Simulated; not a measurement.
**Run report: MoTe₂, band-structure calculation (part 1 of 2)**

System: MoTe₂ (12 atoms in the cell).
Method: DFT r2SCAN, scalar-relativistic, plane waves, PAW, no spin polarisation.

The structure derives from a Materials Project entry.

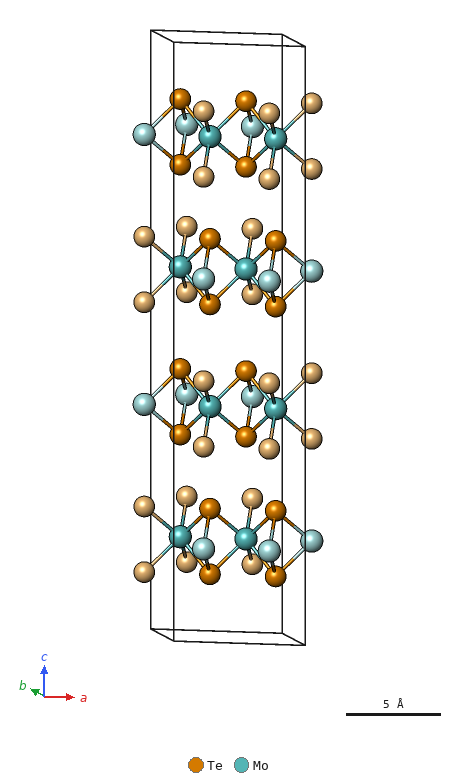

The structure (ball-and-stick view of the 2 × 1 repeat of the cell, with the vacuum cut short, seen slightly off an axis; neighbours outside the cell are drawn fainter).

### Results in brief

| quantity | value |
| --- | --- |
| outcome | converged |
| space group (tolerance 0.01 Å) | P-3m1 (164) |
| electrons treated | 184 |
| free energy | −75832.5494 eV |
| Fermi energy | 7.566 eV |
| gap on the k-point mesh | 1.07 eV |
| gap on the band path | 1.07 eV |
| pressure | 0.01 GPa |
| largest force (length of the vector) | 0.002 eV/Å |
| hardware | 2 threads of Intel Xeon @ 2.50GHz (Skylake/Cascade Lake), 189 GiB of memory available, shared host |
| wall time | 11 min (CPU time 21 min) |
| peak memory | 3.9 GiB |

The program warns: the exchange-correlation potential is rough where the density is thin. Spin-orbit coupling is left out, which matters for Te.

### Input
```yaml
crystal:
  lattice:
    - [3.5632041585, 0.0, 0.0]
    - [-1.7816020792, 3.0858253201, 0.0]
    - [0.0, 0.0, 39.0476716071]
  atoms:
    - { symbol: Te, position: [0.3333333333, 0.6666666667, 0.859990686] }
    - { symbol: Te, position: [0.3333333333, 0.6666666667, 0.2367931758] }
    - { symbol: Te, position: [0.6666666667, 0.3333333333, 0.6715759856] }
    - { symbol: Te, position: [0.6666666667, 0.3333333333, 0.0483509532] }
    - { symbol: Te, position: [0.6666666667, 0.3333333333, 0.7632068242] }
    - { symbol: Te, position: [0.6666666667, 0.3333333333, 0.140009314] }
    - { symbol: Te, position: [0.3333333333, 0.6666666667, 0.9516490468] }
    - { symbol: Te, position: [0.3333333333, 0.6666666667, 0.3284240144] }
    - { symbol: Mo, position: [0.3333333333, 0.6666666667, 0.7173621232] }
    - { symbol: Mo, position: [0.3333333333, 0.6666666667, 0.0941814272] }
    - { symbol: Mo, position: [0.6666666667, 0.3333333333, 0.9058185728] }
    - { symbol: Mo, position: [0.6666666667, 0.3333333333, 0.2826378768] }
basis:
  ecutwfc: 500
kpoints:
  mp_grid: { grid: [12, 12, 1] }
  band_path:
    path:
      - [[0.0, 0.0, 0.0], [0.5, 0.0, 0.0], [0.33333333, 0.33333333, 0.0], [0.0, 0.0, 0.0], [0.0, 0.0, 0.5], [0.5, 0.0, 0.5], [0.33333333, 0.33333333, 0.5], [0.0, 0.0, 0.5]]
      - [[0.5, 0.0, 0.5], [0.5, 0.0, 0.0]]
      - [[0.33333333, 0.33333333, 0.5], [0.33333333, 0.33333333, 0.0]]
    npoints: 10
hamiltonian:
  xc: r2scan
scf:
  occupations: { method: gaussian, width: 0.02 }
  n_extra_bands: 30
output:
  forces: true
  stress: true
  eigenvalues: true
  populations: true
  dos: { projected: true, de: 0.02, nscf_kmesh: { grid: [18, 18, 2] } }
  bader: false
  write_density: true
  write_potential: true
  elf: true
  volumetric_format: npy
```

Command:
```bash
dft run input.yaml --threads 2 --pin off --max-ram 5120MiB --backend cpu --events-out ev --progress --plain --runs-dir out
```

### What the program printed
```
scf.n_extra_bands = 30 over 92 filled bands (N_el = 184.0): the run solves 122 bands
Engine: dft, x86_64-unknown-linux-gnu
Pseudopotentials: kind: paw
Pseudopotential: Te, paw, valence charge 16, recommended cutoff 500 eV (meta_gga), Te.paw
Pseudopotential: Mo, paw, valence charge 14, recommended cutoff 500 eV (meta_gga), Mo.paw
Functional definition: r2SCAN
  parameter k0 = 0.174
  parameter k1 = 0.065
  parameter a1 = 4.9479
  exchange = r2scan_x(k0 = k0, k1 = k1, a1 = a1)
  correlation = r2scan_c
Crystal: 12 atoms, lattice volume = 429.346 Å³
Basis set: ecut = 500 eV, 11063 PW (Γ), exchange–correlation on 108×108×1152 points (64 copies of the dense FFT grid, shifted against one another)
Bands: 122, of which v1, the nominal top of the filled ones, is band 92 counted from 1 (91 counted from 0)
Symmetry: 12 space group operations
Space group: P-3m1 (ITA 164), of the structure as read, at distance tolerance 7.5e-5 Å
k-points: 19 of 144
Non-local potential: Te, projectors of the file, l = 0: 2, l = 1: 2, l = 2: 2, l = 3: 2
Non-local potential: Mo, projectors of the file, l = 0: 3, l = 1: 2, l = 2: 2, l = 3: 1
PAW form: soft (Blöchl's): semilocal exchange-correlation on the pseudo side does not see the compensation charge
PAW frozen core: Te, regenerated for the run's functional (the file was generated under x = pbe(κ = 0.804, μ = 0.2195149727645171), c = pbe(β = 0.06672455060314922))
PAW frozen core: Mo, regenerated for the run's functional (the file was generated under x = pbe(κ = 0.804, μ = 0.2195149727645171), c = pbe(β = 0.06672455060314922))
PAW one-centre angular grid: Te, 590 points (default); XC on 160 Gauss nodes
PAW one-centre angular grid: Mo, 590 points (default); XC on 160 Gauss nodes
Initial density: superposition of atomic densities (neutral atoms: chi_scale 0, normalization atom), corrected by the library's trained network
Initial wavefunctions: pseudopotential atomic-orbital guess
Functional: x = r2scan, c = r2scan; τ floored in thin density (d = 2e-4 eV/Å³)
SCF iter   1: F=—  HF=-75832.434593 eV  |F-HF|=—  |Δ(HF+E_count)|=         —  Δρ=6.78e-3  dr2=3.98e-1  dr2_τ=7.71e-2  ethr=1.77e-3  ⟨swp⟩=7.3  Hψ=9632  notcnv=0  defer=155
preconditioner: auto → Resta (q_TF=auto, 2.369 Å⁻¹)  ε∞=3.8  [insulator: Δε(μ)=1.001 eV  Ē_g=9.164 eV  σ=0.020 eV  W_gap=1.00  n_scr=118 (ndim 8)  ℏωp=15.2 eV  f_vac=0.275  D(μ)=0.00/eV (n_scr^D=0)  ε∞_Penn≈3.8  vacuum switching on, ρ_ref=6.1e-3 e/Å³]
SCF iter   2: F=—  HF=-75832.555068 eV  |F-HF|=—  |Δ(HF+E_count)|=   1.20e-1  Δρ=4.87e-3  dr2=2.45e-1  dr2_τ=3.00e-2  ethr=2.16e-4  ⟨swp⟩=2.9  Hψ=3613  notcnv=0  defer=428
SCF iter   3: F=—  HF=-75832.535746 eV  |F-HF|=—  |Δ(HF+E_count)|=   1.93e-2  Δρ=2.47e-3  dr2=9.99e-3  dr2_τ=6.92e-4  ethr=1.33e-4  ⟨swp⟩=2.5  Hψ=2638  notcnv=0  defer=430
SCF iter   4: F=—  HF=-75832.549401 eV  |F-HF|=—  |Δ(HF+E_count)|=   1.37e-2  Δρ=5.23e-4  dr2=4.09e-3  dr2_τ=1.83e-4  ethr=5.43e-6  ⟨swp⟩=3.1  Hψ=4030  notcnv=0  defer=430
SCF iter   5: F=—  HF=-75832.549183 eV  |F-HF|=—  |Δ(HF+E_count)|=   2.17e-4  Δρ=1.73e-4  dr2=8.86e-4  dr2_τ=1.56e-5  ethr=2.22e-6  ⟨swp⟩=2.0  Hψ=2442  notcnv=0  defer=430
SCF iter   6: F=—  HF=-75832.549153 eV  |F-HF|=—  |Δ(HF+E_count)|=   2.99e-5  Δρ=5.88e-5  dr2=1.11e-5  dr2_τ=6.80e-7  ethr=4.82e-7  ⟨swp⟩=2.2  Hψ=2442  notcnv=0  defer=430
SCF iter   7: F=—  HF=-75832.549434 eV  |F-HF|=—  |Δ(HF+E_count)|=   2.81e-4  Δρ=3.32e-5  dr2=1.29e-5  dr2_τ=7.75e-7  ethr=6.03e-9  ⟨swp⟩=2.9  Hψ=3360  notcnv=0  defer=430
SCF iter   8: F=—  HF=-75832.549435 eV  |F-HF|=—  |Δ(HF+E_count)|=   4.15e-7  Δρ=1.12e-5  dr2=2.35e-6  dr2_τ=1.05e-7  ethr=6.03e-9  ⟨swp⟩=2.0  Hψ=2413  notcnv=0  defer=430
SCF iter   9: F=—  HF=-75832.549435 eV  |F-HF|=—  |Δ(HF+E_count)|=   3.07e-7  Δρ=3.50e-6  dr2=1.18e-7  dr2_τ=1.34e-9  ethr=1.28e-9  ⟨swp⟩=2.0  Hψ=2412  notcnv=0  defer=430
SCF iter  10: F=—  HF=-75832.549435 eV  |F-HF|=—  |Δ(HF+E_count)|=   1.16e-7  Δρ=2.06e-6  dr2=2.32e-7  dr2_τ=1.04e-9  ethr=5.43e-11  ⟨swp⟩=21.5  Hψ=19687  notcnv=0
SCF iter  11: F=-75832.549435 eV  HF=-75832.549435 eV  |F-HF|=1.82e-9  |Δ(HF+E_count)|=   6.29e-9  Δρ=5.11e-7  dr2=2.12e-9  dr2_τ=1.10e-10  ethr=5.43e-11  ⟨swp⟩=9.0  Hψ=13624  notcnv=0
SCF 1 converged in 11 iterations: F = -75832.549435 eV  dr2 = 2.12e-9
  greatest PAW one-centre occupation: 0.997 electrons in one spin orbital (limit 2), on the Te atom at site 6 (counted from 0), in its partial waves of l = 2
```

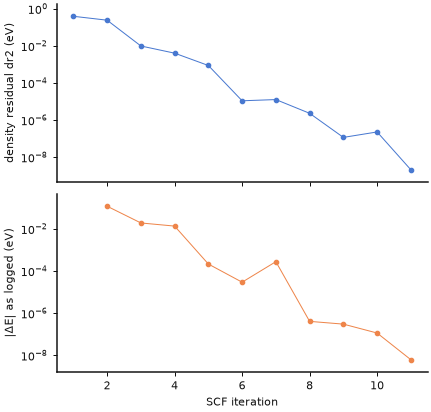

Convergence of the self-consistent field: density residual dr2 and size of the energy change against the SCF iteration. The residual falls almost steadily, with no more than small rises.

```
NSCF: frozen V_eff on 93 k-points
NSCF: frozen V_eff on 74 k-points
WARN: The output density's exchange-correlation potential varies sharply where the density is thin. Do not read a vacuum level from v_tot or v_xc, or from such a field of the output density. On a cell that repeats whose density bears no net charge and no dipole along the vacuum's axis use v_es (v_loc + v_h of the components); under efield.dipole_correction with no amplitude use v_es + v_field, which holds any external_charges[].barrier, or the levels of the report's work_function block, which leave it out; under a non-zero efield.amplitude the vacuum is tilted and has no level; on a cell that repeats and bears such a dipole with no correction it is tilted too, and efield.dipole_correction with no amplitude gives each side of its ramp a level where efield: is served; in a cell that repeats whose density bears a net charge (total_charge, or a fill off its count) it is curved and has none; of a slab under crystal.periodic whose density bears no net charge use v_es, which has a level on each side, short of where the two are joined; of another it falls or rises all the way out and has none; of a slab beside external_charges read slab_vacuum_level instead, which it has where they leave it neutral. The grid or the basis barely resolves most such structure, and the values can differ between equally converged runs; as a rule a tighter scf.convergence.dr2_threshold does not remove it. Where the density itself ripples (under the LDA too) a higher basis.ecutwfc lessens it. The files hold the spikes' plane waves up to the density's cutoff. Files: v_tot_of_output_density and the like, and their columns of v_z.tsv (output.write_potential); v_xc_of_output_density and the like, and their columns of v_comp_z.tsv (output.write_potential_components). Measured: with its Gaussian average of σ = 0.25 Å subtracted twice, the exchange-correlation potential is over 0.1 eV at 3015 of the grid points where the equally averaged density (valence and model cores) is under 1e-3 e/Å³, and 1.23 eV at the most among them, at an averaged density of 5.8e-8 e/Å³. The input density's (outcome.potential() and, of a run that writes arrays, v_tot and v_xc) is over 0.1 eV, so measured, at 1839 points of its own thin density, 0.354 eV at the most. See output.write_potential in the manual, Limitations
SCF converged after 11 iterations
Free energy (F): -75832.549435 eV
Harris-Foulkes:  -75832.549435 eV  (|F-HF|=1.82e-9)
Internal energy: -75832.549435 eV  (E = F + TS)
E sigma→0 (E₀):  -75832.549435 eV
Fermi energy:    7.565980 eV
--- Per-component energies (eV) ---
  E_band       = -3394.204050
  E_kinetic    = 3207.392346
  E_local      = -137017.894125  (includes V_loc(G=0)·N_el)
  E_nonlocal   = -1907.318580
  E_hartree    = 68917.360442
  E_xc         = -1635.468092
  E_vxc        = -1917.794820  (∫ρ·V_xc dr)
  E_paw        = -50364.705719  (= ΣΔE_a)
  E_vpaw       = -3715.609327  (= ΣTr[D̂ρ^β])
  E_aug_tail   = -0.000318  (compensation charges beyond the density's cutoff)
  E_vtau       = 122.303056  (kinetic-family band-sum trace: ∫τ·v_τ [+ j·A + Jᵃ·Aᵃ] dr)
  E_ewald      = 42966.690582
  E_core_change = 1.394029  (= ΣΔE_core)
  E_smearing   = -0.000000  (= −TS)
  E_closure    = -0.000000  (closes the sum)
  Σ components = -75832.549435   (vs F -75832.549435, Δ=0.00e0)
--- Forces (eV/Å), atoms counted from 1 ---
  atom   1  Te    -0.00000000     0.00000000    -0.00230164
  atom   2  Te    -0.00000000    -0.00000000     0.00042287
  atom   3  Te     0.00000000     0.00000000    -0.00173652
  atom   4  Te     0.00000000     0.00000000    -0.00036544
  atom   5  Te     0.00000000     0.00000000    -0.00042287
  atom   6  Te     0.00000000     0.00000000     0.00230164
  atom   7  Te    -0.00000000    -0.00000000     0.00036544
  atom   8  Te    -0.00000000    -0.00000000     0.00173652
  atom   9  Mo    -0.00000000    -0.00000000     0.00094184
  atom  10  Mo    -0.00000000     0.00000000    -0.00071501
  atom  11  Mo     0.00000000     0.00000000     0.00071501
  atom  12  Mo     0.00000000     0.00000000    -0.00094184
  max |Σ_I F_I| component: 8.10e-18 eV/Å
--- Stress (GPa, compression-positive) ---
       -0.000303       0.000000      -0.000000
        0.000000      -0.000303       0.000000
       -0.000000      -0.000000       0.018725
  P = ⅓ Tr σ = 0.0060 GPa (0.060 kbar)
--- Band table (eV; the first three rows and the last of 19) ---
```
